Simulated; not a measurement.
# TiPbO3: vibrations at Γ and dielectric response

How strongly does the published phase of TiPbO3 (P4mm) screen an electric field, and what charges do its ions carry when they move? Which modes has it at Γ?

The runs shown are made with an electronic-structure code. Linear response, PAW datasets, plane waves. The values are computed, spin-unpolarised, and not measurements.

## (1) Starting point

The cell was relaxed beforehand with PBEsol.

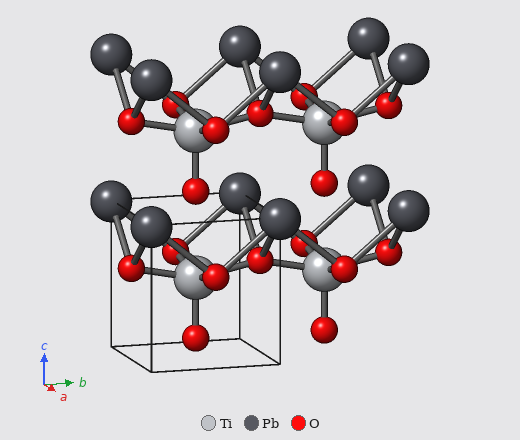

View slightly off an axis; titanium light grey, lead dark grey, oxygen red. 1×2×2 cells are drawn.

Structure file:

```cif
data_structure
_symmetry_space_group_name_H-M 'P4mm'
_symmetry_Int_Tables_number 99
_cell_length_a 3.8546
_cell_length_b 3.8546
_cell_length_c 4.2882
_cell_angle_alpha 90.000
_cell_angle_beta 90.000
_cell_angle_gamma 90.000
_cell_volume 63.71
loop_
_atom_site_label
_atom_site_type_symbol
_atom_site_symmetry_multiplicity
_atom_site_Wyckoff_symbol
_atom_site_fract_x
_atom_site_fract_y
_atom_site_fract_z
_atom_site_occupancy
Ti1 Ti 1 b 0.50000 0.50000 0.53016 1
Pb1 Pb 1 a 0.00000 0.00000 0.98939 1
O1 O 1 b 0.50000 0.50000 0.11991 1
O2 O 2 c 0.50000 0.00000 0.62087 1
```

## (2) Phonons at Γ with PBEsol

input.yaml reads:

```yaml
crystal:
  lattice:
    - [3.8545935059, 0.0, 0.0]
    - [0.0, 3.8545935059, 0.0]
    - [0.0, 0.0, 4.2881886179]
  atoms:
    - { symbol: Ti, position: [0.5, 0.5, 0.530161091] }
    - { symbol: Pb, position: [0.0, 0.0, -0.0106089088] }
    - { symbol: O, position: [0.5, 0.5, 0.1199079367] }
    - { symbol: O, position: [0.5, 0.0, 0.6208699405] }
    - { symbol: O, position: [0.0, 0.5, 0.6208699405] }
kpoints:
  mp_grid: { grid: [6, 6, 6] }
hamiltonian:
  xc: pbesol
scf:
  occupations: { method: fixed }
phonons:
  method: dfpt
  dielectric: true
  qpoints: [[0, 0, 0]]
  rigid_motions: translations
```

The run is started by

```bash
$ dft run input.yaml --threads 4 --pin off --max-ram 9216MiB --backend cpu --events-out ev --progress --plain --runs-dir out
```

Standard output, cut to the lines that bear on the results:

```text
Warning: RAYON_NUM_THREADS=4 ignored (pool sized by the plan → 4); use --threads N
[...]
Pseudopotentials: kind: paw
Pseudopotential: Ti, paw, valence charge 12, recommended cutoff 420 eV (normal), Ti.paw
Pseudopotential: Pb, paw, valence charge 14, recommended cutoff 420 eV (normal), Pb.paw
Pseudopotential: O, paw, valence charge 6, recommended cutoff 420 eV (normal), O.paw
Functional definition: PBEsol
[...]
Crystal: 5 atoms, lattice volume = 63.713 Å³
Basis set: ecut = 420 eV, 1255 PW (Γ), exchange–correlation on 54×54×60 points (8 copies of the dense FFT grid, shifted against one another)
Bands: 27, of which v1, the nominal top of the filled ones, is band 22 counted from 1 (21 counted from 0)
Symmetry: 8 space group operations
k-points: 112 of 216 (irreducible under 1 space group operation, time reversal used)
[...]
SCF iter   1: F=—  HF=-15915.631885 eV  |F-HF|=—  |Δ(HF+E_count)|=         —  Δρ=1.75e-2  dr2=1.67e-1  ethr=1.77e-3  ⟨swp⟩=4.8  Hψ=12242  notcnv=0  defer=276
[...]
DFPT response loops at Γ: preconditioner auto → Resta (q_TF=auto, 2.565 Å⁻¹)  ε∞=5.9 (no band partly filled); β = 1.00, the filter's whole step (`scf.mixing.beta` (0.50) is not read by the response loops at its default; to damp them type it under 1.00, their step now; it binds the ground [...]
── the response to a field inside a basis, on 6×6×6 k-points: an SCF that follows is theirs, and a resumed run solves both again ──
Bands: 23, of which v1, the nominal top of the filled ones, is band 22 counted from 1 (21 counted from 0)
[...]
Eigensolver: Dense (18 Hₖ)
[...]
WARN: field response: ε∞ stands inside a basis, on 6×6×6 points; the force constants stand on the 6×6×6 k-mesh, whose period is 11.86 times the interband length at k = (0.0000, -0.5000, 0.0000), direct gap 2.887 eV, under 14: take them and everything formed from them as unconverged, and [...]
      ω (cm⁻¹)  modes    IR ((D/Å)²/amu)
         94.58      1             9.4589
        121.03      1             0.1361
        157.43      1             6.5860
        217.79      1            44.9806
        272.83      1             0.0086
        273.36      1             0.4354
        275.25      1             0.0000
        368.77      1            17.3767
        417.25      1             7.7118
        500.14      1            15.5040
        669.83      1            62.5224
        682.54      1            28.2249
  optical modes at Γ + LO–TO along q̂ = [0.0000, 1.0000, 0.0000]:
      ω (cm⁻¹)  modes    IR ((D/Å)²/amu)
         94.58      1             9.4589
        121.03      1             0.1361
        157.43      1             6.5860
        217.79      1            44.9806
        272.83      1             0.0086
        273.36      1             0.4354
        275.25      1             0.0000
        368.77      1            17.3767
        417.25      1             7.7118
        500.14      1            15.5040
        669.83      1            62.5224
        682.54      1            28.2249
  optical modes at Γ + LO–TO along q̂ = [0.0000, 0.0000, 1.0000]:
      ω (cm⁻¹)  modes    IR ((D/Å)²/amu)
         94.58      2            18.9179
        199.11      1             1.2132
        217.79      2            89.9611
        273.36      2             0.8708
        275.25      1             0.0000
        448.70      1             8.2456
        500.14      2            31.0080
        806.96      1            42.7288
--- Phonons (arbitrary-q DFPT): 1 explicit q-point ---
  q = [0, 0, 0] (of the zone-centre solve; hermiticity 4.14e-7, symmetrization 2.11e-7): -0.00 0.00 0.00 94.58 94.58 157.43 217.79 217.79 273.36 273.36 275.25 368.77 500.14 500.14 682.54
  sum rule: each row above includes the acoustic sum rule's correction from the zone centre's row sums; it moved no ω² by more than (1.84 cm⁻¹)²
```

Run time: 1.7 min. Hardware: 4 threads of Intel Xeon Platinum 8259CL at 2.50GHz (Skylake/Cascade Lake), shared host; peak memory 1.2 GiB.

ε∞ along the axes: 7.13, 7.13, 6.58. Mean Born charges: Ti +5.64, Pb +3.61, O -3.23 to -2.78 e.

The program warns that the k mesh is too coarse for part of the response (see the log: field response or force constants), so values formed from that part, frequencies included, are not converged.

The optical modes at Γ (transverse set):

```tsv
frequency (cm⁻¹)	modes	IR strength ((D/Å)²/amu)	IR active
95	2	18.92	yes
157	1	6.59	yes
218	2	89.96	yes
273	2	0.87	yes
275	1	0.00	no
369	1	17.38	yes
500	2	31.01	yes
683	1	28.22	yes
```

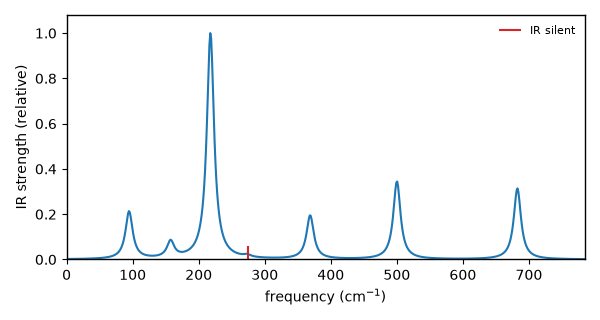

Infrared spectrum from the transverse modes, each line broadened by 7 cm⁻¹.

## (3) Field response with r2SCAN

This run takes the cell relaxed with r2SCAN (a = 3.843 Å, c = 4.483 Å).

input.yaml reads:

```yaml
crystal:
  lattice:
    - [3.8425770247, 0.0, 0.0]
    - [0.0, 3.8425770247, 0.0]
    - [0.0, 0.0, 4.4828908731]
  atoms:
    - { symbol: Ti, position: [0.5, 0.5, 0.5225141985] }
    - { symbol: Pb, position: [0.0, 0.0, -0.0259549001] }
    - { symbol: O, position: [0.5, 0.5, 0.1340982044] }
    - { symbol: O, position: [0.5, 0.0, 0.6252712486] }
    - { symbol: O, position: [0.0, 0.5, 0.6252712486] }
kpoints:
  mp_grid: { grid: [6, 6, 6] }
hamiltonian:
  xc: r2scan
scf:
  occupations: { method: fixed }
dielectric: {}
```

The run is started by

```bash
$ dft run input.yaml --threads 4 --pin off --max-ram 9216MiB --backend cpu --events-out ev --progress --plain --runs-dir out
```

Standard output:

```text
Warning: RAYON_NUM_THREADS=4 ignored (pool sized by the plan → 4); use --threads N
Engine: dft, x86_64-unknown-linux-gnu
Pseudopotentials: kind: paw
Pseudopotential: Ti, paw, valence charge 12, recommended cutoff 500 eV (meta_gga), Ti.paw
Pseudopotential: Pb, paw, valence charge 14, recommended cutoff 500 eV (meta_gga), Pb.paw
Pseudopotential: O, paw, valence charge 6, recommended cutoff 500 eV (meta_gga), O.paw
Functional definition: r2SCAN
  parameter k0 = 0.174
  parameter k1 = 0.065
  parameter a1 = 4.9479
  exchange = r2scan_x(k0 = k0, k1 = k1, a1 = a1)
  correlation = r2scan_c
Crystal: 5 atoms, lattice volume = 66.192 Å³
Basis set: ecut = 500 eV, 1685 PW (Γ), exchange–correlation on 120×120×144 points (64 copies of the dense FFT grid, shifted against one another)
Bands: 27, of which v1, the nominal top of the filled ones, is band 22 counted from 1 (21 counted from 0)
Symmetry: 8 space group operations
k-points: 80 of 216 (irreducible under 2 space group operations, time reversal used)
Non-local potential: Ti, projectors of the file, l = 0: 3, l = 1: 2, l = 2: 3, l = 3: 1
Non-local potential: Pb, projectors of the file, l = 0: 2, l = 1: 2, l = 2: 2, l = 3: 2
Non-local potential: O, projectors of the file, l = 0: 2, l = 1: 2, l = 2: 1
PAW form: soft (Blöchl's): semilocal exchange-correlation on the pseudo side does not see the compensation charge
PAW frozen core: Ti, regenerated for the run's functional (the file was generated under x = pbe(κ = 0.804, μ = 0.2195149727645171), c = pbe(β = 0.06672455060314922))
PAW frozen core: Pb, regenerated for the run's functional (the file was generated under x = pbe(κ = 0.804, μ = 0.2195149727645171), c = pbe(β = 0.06672455060314922))
PAW frozen core: O, regenerated for the run's functional (the file was generated under x = pbe(κ = 0.804, μ = 0.2195149727645171), c = pbe(β = 0.06672455060314922))
PAW one-centre angular grid: Ti, 590 points (default); XC on 160 Gauss nodes
PAW one-centre angular grid: Pb, 590 points (default); XC on 160 Gauss nodes
PAW one-centre angular grid: O, 302 points (default); XC on 160 Gauss nodes
Initial density: superposition of atomic densities (neutral atoms: chi_scale 0, normalization atom), corrected by the library's trained network
Initial wavefunctions: pseudopotential atomic-orbital guess
Functional: x = r2scan, c = r2scan; τ floored in thin density (d = 2e-4 eV/Å³)
SCF iter   1: F=—  HF=-16135.876959 eV  |F-HF|=—  |Δ(HF+E_count)|=         —  Δρ=1.99e-2  dr2=3.23e-1  dr2_τ=2.33e-1  ethr=1.77e-3  ⟨swp⟩=4.7  Hψ=8769  notcnv=0  defer=202
preconditioner: auto → Resta (q_TF=auto, 2.549 Å⁻¹)  ε∞=4.9  [insulator: Δε(μ)=2.635 eV  Ē_g=13.848 eV  n_scr=18 (ndim 8)  ℏωp=27.4 eV  f_vac=0.005  ε∞_Penn≈4.9]
SCF iter   2: F=—  HF=-16135.916612 eV  |F-HF|=—  |Δ(HF+E_count)|=   3.97e-2  Δρ=1.02e-2  dr2=4.29e-2  dr2_τ=1.66e-2  ethr=7.34e-4  ⟨swp⟩=2.4  Hψ=4737  notcnv=0  defer=142
SCF iter   3: F=—  HF=-16135.911311 eV  |F-HF|=—  |Δ(HF+E_count)|=   5.30e-3  Δρ=3.42e-3  dr2=4.90e-3  dr2_τ=4.34e-4  ethr=9.75e-5  ⟨swp⟩=2.0  Hψ=3487  notcnv=0  defer=217
SCF iter   4: F=—  HF=-16135.911239 eV  |F-HF|=—  |Δ(HF+E_count)|=   7.16e-5  Δρ=1.39e-3  dr2=8.08e-4  dr2_τ=1.64e-4  ethr=1.11e-5  ⟨swp⟩=2.4  Hψ=3142  notcnv=0  defer=233
SCF iter   5: F=—  HF=-16135.911262 eV  |F-HF|=—  |Δ(HF+E_count)|=   2.28e-5  Δρ=4.01e-4  dr2=7.28e-5  dr2_τ=1.61e-5  ethr=1.84e-6  ⟨swp⟩=2.0  Hψ=3415  notcnv=0  defer=236
SCF iter   6: F=—  HF=-16135.911264 eV  |F-HF|=—  |Δ(HF+E_count)|=   2.02e-6  Δρ=1.15e-4  dr2=8.79e-6  dr2_τ=9.32e-7  ethr=1.65e-7  ⟨swp⟩=2.0  Hψ=2897  notcnv=0  defer=134
SCF iter   7: F=—  HF=-16135.911269 eV  |F-HF|=—  |Δ(HF+E_count)|=   4.92e-6  Δρ=2.82e-5  dr2=6.40e-7  dr2_τ=3.37e-8  ethr=2.00e-8  ⟨swp⟩=2.0  Hψ=2892  notcnv=0  defer=96
SCF iter   8: F=—  HF=-16135.911260 eV  |F-HF|=—  |Δ(HF+E_count)|=   9.11e-6  Δρ=9.89e-6  dr2=8.65e-8  dr2_τ=3.25e-9  ethr=1.45e-9  ⟨swp⟩=2.0  Hψ=3358  notcnv=0  defer=84
SCF iter   9: F=—  HF=-16135.911260 eV  |F-HF|=—  |Δ(HF+E_count)|=   3.84e-9  Δρ=1.55e-6  dr2=1.78e-9  dr2_τ=1.22e-10  ethr=1.97e-10  ⟨swp⟩=2.0  Hψ=2878  notcnv=0  defer=85
SCF iter  10: F=—  HF=-16135.911260 eV  |F-HF|=—  |Δ(HF+E_count)|=  3.86e-10  Δρ=5.14e-7  dr2=1.77e-10  dr2_τ=1.62e-11  ethr=4.05e-12  ⟨swp⟩=2.0  Hψ=3408  notcnv=0  defer=85
SCF iter  11: F=-16135.911260 eV  HF=-16135.911260 eV  |F-HF|=1.46e-11  |Δ(HF+E_count)|=  4.00e-11  Δρ=1.73e-7  dr2=1.94e-11  dr2_τ=1.83e-12  ethr=1.00e-12  ⟨swp⟩=9.2  Hψ=7401  notcnv=0
SCF 1 converged in 11 iterations: F = -16135.911260 eV  dr2 = 1.94e-11
DFPT response loops at Γ: preconditioner auto → Resta (q_TF=auto, 2.549 Å⁻¹)  ε∞=5.3 (no band partly filled); β = 1.00, the filter's whole step (`scf.mixing.beta` (0.50) is not read by the response loops at its default; to damp them type it under 1.00, their step now; it binds the ground state too); Broyden in place of MSR1
── the response to a field inside a basis, on 6×6×6 k-points: an SCF that follows is theirs, and a resumed run solves both again ──
Bands: 23, of which v1, the nominal top of the filled ones, is band 22 counted from 1 (21 counted from 0)
k-points: 18 of 216 (time reversal used)
Initial density: handed on by an earlier stage of this run
Initial wavefunctions: pseudopotential atomic-orbital guess (no wavefunctions were taken with the density)
Eigensolver: Dense (18 Hₖ)
SCF iter   1: F=—  HF=-16135.889181 eV  |F-HF|=—  |Δ(HF+E_count)|=         —  Δρ=1.64e-4  dr2=2.74e-6  dr2_τ=6.70e-6  ethr=1.00e-1
preconditioner: auto → Resta (q_TF=auto, 2.549 Å⁻¹)  ε∞=5.9  [insulator: Δε(μ)=2.636 eV  Ē_g=12.433 eV  n_scr=18 (ndim 8)  ℏωp=27.4 eV  f_vac=0.004  ε∞_Penn≈5.9]
SCF iter   2: F=—  HF=-16135.889193 eV  |F-HF|=—  |Δ(HF+E_count)|=   1.26e-5  Δρ=8.65e-5  dr2=6.91e-7  dr2_τ=7.73e-7  ethr=6.23e-9
SCF iter   3: F=—  HF=-16135.889198 eV  |F-HF|=—  |Δ(HF+E_count)|=   4.67e-6  Δρ=2.81e-5  dr2=3.35e-7  dr2_τ=7.23e-8  ethr=1.57e-9
SCF iter   4: F=-16135.889198 eV  HF=-16135.889198 eV  |F-HF|=7.11e-10  |Δ(HF+E_count)|=   2.64e-7  Δρ=5.63e-6  dr2=1.75e-8  dr2_τ=2.49e-9  ethr=7.62e-10
SCF 1 converged in 4 iterations: F = -16135.889198 eV  dr2 = 1.75e-8
DFPT response loops at Γ: preconditioner auto → none (the input reference at scf.mixing.eps_inf says where Resta's filter doesn't serve); β = 0.50; Broyden in place of MSR1
SCF converged after 11 iterations
Free energy (F): -16135.911260 eV
Harris-Foulkes:  -16135.911260 eV  (|F-HF|=1.46e-11)
Internal energy: -16135.911260 eV  (E = F + TS)
E sigma→0 (E₀):  -16135.911260 eV
Fermi energy:    9.509757 eV
--- Per-component energies (eV) ---
  E_band       = -242.842744
  E_kinetic    = 1088.928694
  E_local      = -2851.274179  (includes V_loc(G=0)·N_el)
  E_nonlocal   = 495.845272
  E_hartree    = 1103.453484
  E_xc         = -524.639219
  E_vxc        = -599.059375  (∫ρ·V_xc dr)
  E_paw        = -11964.515510  (= ΣΔE_a)
  E_vpaw       = -624.362359  (= ΣTr[D̂ρ^β])
  E_aug_tail   = 0.003182  (compensation charges beyond the density's cutoff)
  E_vtau       = 40.169220  (kinetic-family band-sum trace: ∫τ·v_τ [+ j·A + Jᵃ·Aᵃ] dr)
  E_ewald      = -3484.329208
  E_core_change = 0.616223  (= ΣΔE_core)
  E_smearing   = -0.000000  (= −TS)
  E_closure    = 0.000000  (closes the sum)
  Σ components = -16135.911260   (vs F -16135.911260, Δ=0.00e0)
--- Band table (eV; the first three rows and the last of 80) ---
  k-point 0: bands = ["-49.5622", "-24.9490", "-24.7206", "-24.7206", "-9.7199", "-8.7177", "-8.3868", "-6.5913", "-6.5913", "-6.5519", "-6.5409", "-6.4312", "2.9625", "5.4023", "5.4023", "6.2309", "6.6917", "6.6917", "6.9639", "7.2008", "8.0359", "8.0359", "11.6619", "13.3301", "13.3301", "14.1998", "14.6370"]
  k-point 1: bands = ["-49.5622", "-24.9522", "-24.7205", "-24.7205", "-9.6710", "-8.7096", "-8.3897", "-6.5937", "-6.5937", "-6.5517", "-6.5402", "-6.4424", "2.6544", "5.3530", "5.3530", "6.4925", "6.7520", "6.7520", "6.9902", "7.1839", "8.0432", "8.0432", "11.6608", "13.4133", "13.4133", "14.2064", "14.6916"]
  k-point 2: bands = ["-49.5621", "-24.9586", "-24.7203", "-24.7203", "-9.5679", "-8.6932", "-8.4003", "-6.5985", "-6.5985", "-6.5513", "-6.5387", "-6.4651", "2.1795", "5.2617", "5.2617", "6.1778", "6.8732", "6.8732", "7.1506", "7.9046", "8.0503", "8.0503", "11.6586", "13.3753", "13.5891", "13.5891", "14.2188"]
  k-point 79: bands = ["-49.5584", "-24.9521", "-24.7972", "-24.7972", "-8.6868", "-8.6868", "-8.3889", "-6.5374", "-6.5164", "-6.4103", "-6.2629", "-6.2629", "2.2277", "4.4501", "4.5051", "4.5051", "5.2404", "5.6931", "5.7527", "8.2772", "8.2772", "8.8839", "12.9317", "12.9317", "13.5262", "15.3907", "16.2572"]
--- Dielectric response (ions clamped): 3 representative field directions + reference, inside a basis on a mesh of 216 k-points (Σ response iterations 21) ---
  ε∞ (high-frequency dielectric tensor):
        6.045733     0.000000     0.000000
        0.000000     6.045733     0.000000
        0.000000     0.000000     5.730155
  Born effective charges Z* (e; rows j = field, columns β = displacement):
    site 0:
         5.55521    0.00000    0.00000
         0.00000    5.55521    0.00000
        -0.00000    0.00000    4.83990
    site 1:
         3.63523    0.00000    0.00000
         0.00000    3.63523    0.00000
         0.00000    0.00000    3.32755
    site 2:
        -1.94731    0.00000    0.00000
         0.00000   -1.94731    0.00000
         0.00000    0.00000   -4.02925
    site 3:
        -2.60877    0.00000    0.00000
         0.00000   -4.63436    0.00000
        -0.00000    0.00000   -2.06910
    site 4:
        -4.63436    0.00000   -0.00000
         0.00000   -2.60877    0.00000
        -0.00000    0.00000   -2.06910
  Z* charge neutrality: 2.226e-3 e pre-enforcement
  solved inside a basis spanned on kpoints, on 6×6×6 k-points, its susceptibility summed on 10×10×10: ε∞ is read to err by 1.9e-2, Z* by 2.4e-2 e (field_mesh: kpoints solves on kpoints); Z* is corrected for what the basis lacks
```

Run time: 95 s. Hardware: 4 threads of Intel Xeon Platinum 8259CL at 2.50GHz (Skylake/Cascade Lake), shared host; peak memory 1.5 GiB.

The clamped-ion dielectric constant is 6.05, 6.05, 5.73. Mean Born charges: Ti +5.32, Pb +3.53, O -3.10 to -2.64 e.

## (4) Dielectric tensor and Born charges, PBE

Edit input.yaml of step 3 so:

```diff
@@ -14,3 +14,3 @@
 hamiltonian:
-  xc: r2scan
+  xc: pbe
 scf:
```

The run is started by

```bash
$ dft run input.yaml --threads 4 --pin off --max-ram 9216MiB --backend cpu --events-out ev --progress --plain --runs-dir out
```

Standard output, cut to the lines that bear on the results:

```text
Warning: RAYON_NUM_THREADS=4 ignored (pool sized by the plan → 4); use --threads N
[...]
Pseudopotentials: kind: paw
Pseudopotential: Ti, paw, valence charge 12, recommended cutoff 420 eV (normal), Ti.paw
Pseudopotential: Pb, paw, valence charge 14, recommended cutoff 420 eV (normal), Pb.paw
Pseudopotential: O, paw, valence charge 6, recommended cutoff 420 eV (normal), O.paw
Functional definition: PBE
[...]
Crystal: 5 atoms, lattice volume = 66.192 Å³
Basis set: ecut = 420 eV, 1319 PW (Γ), exchange–correlation on 54×54×60 points (8 copies of the dense FFT grid, shifted against one another)
Bands: 27, of which v1, the nominal top of the filled ones, is band 22 counted from 1 (21 counted from 0)
Symmetry: 8 space group operations
k-points: 80 of 216 (irreducible under 2 space group operations, time reversal used)
[...]
        6.595311     0.000000    -0.000000
        0.000000     6.595311     0.000000
       -0.000000     0.000000     6.167571
  Born effective charges Z* (e; rows j = field, columns β = displacement):
    site 0:
         5.62414    0.00000   -0.00000
         0.00000    5.62414    0.00000
        -0.00000    0.00000    4.81112
    site 1:
         3.61724    0.00000    0.00000
         0.00000    3.61724    0.00000
         0.00000    0.00000    3.31237
    site 2:
        -1.90073    0.00000   -0.00000
         0.00000   -1.90073    0.00000
         0.00000    0.00000   -4.07963
    site 3:
        -2.60975    0.00000    0.00000
         0.00000   -4.73089    0.00000
        -0.00000    0.00000   -2.02193
    site 4:
        -4.73089    0.00000   -0.00000
         0.00000   -2.60975    0.00000
        -0.00000    0.00000   -2.02193
  Z* charge neutrality: 2.717e-3 e pre-enforcement
  solved inside a basis spanned on kpoints, on 6×6×6 k-points, its susceptibility summed on 10×10×10: ε∞ is read to err by 2.2e-2, Z* by 2.7e-2 e (field_mesh: kpoints solves on kpoints); Z* is corrected for what the basis lacks
```

Run time: 36 s. Hardware: 4 threads of Intel Xeon Platinum 8259CL at 2.50GHz (Skylake/Cascade Lake), shared host; peak memory 0.94 GiB.

The clamped-ion dielectric constant is 6.60, 6.60, 6.17. Mean Born charges: Ti +5.35, Pb +3.52, O -3.12 to -2.63 e.

## (5) Outcome

| quantity | value |
| --- | --- |
| ε∞, PBEsol at the PBEsol cell | 7.13, 7.13, 6.58 |
| ε∞, r2SCAN at the r2SCAN cell | 6.05, 6.05, 5.73 |
| ε∞, PBE at the r2SCAN cell | 6.60, 6.60, 6.17 |
| Born charges (mean of the diagonal), PBE | Ti +5.35, Pb +3.52, O -3.12 to -2.63 e |
| optical modes | 95 to 683 cm⁻¹ |
| highest mode with the LO–TO term | 807 cm⁻¹ |
| static dielectric constant | 76.5, 76.5, 21.8 |

What this shows: ε∞ averages 6.5 in PBE, so the refractive index well below the gap is about 2.54 at that level. PBE screens more (6.45 for PBE, 5.94 for r2SCAN), in step with its smaller gap on the mesh (1.83 and 2.15 eV). The tensor is anisotropic: its diagonal spans 6.17 to 6.60. The ions raise the dielectric constant from 6.9 to 58.3, so the lattice does most of the static screening. All zone-centre modes are real; only Γ was computed.

The gaps are Kohn-Sham values of a semilocal functional, not quasiparticle or optical gaps. Such gaps usually fall short of the measured ones; spin-orbit coupling, left out here, narrows gaps with Pb, so the two errors partly cancel.
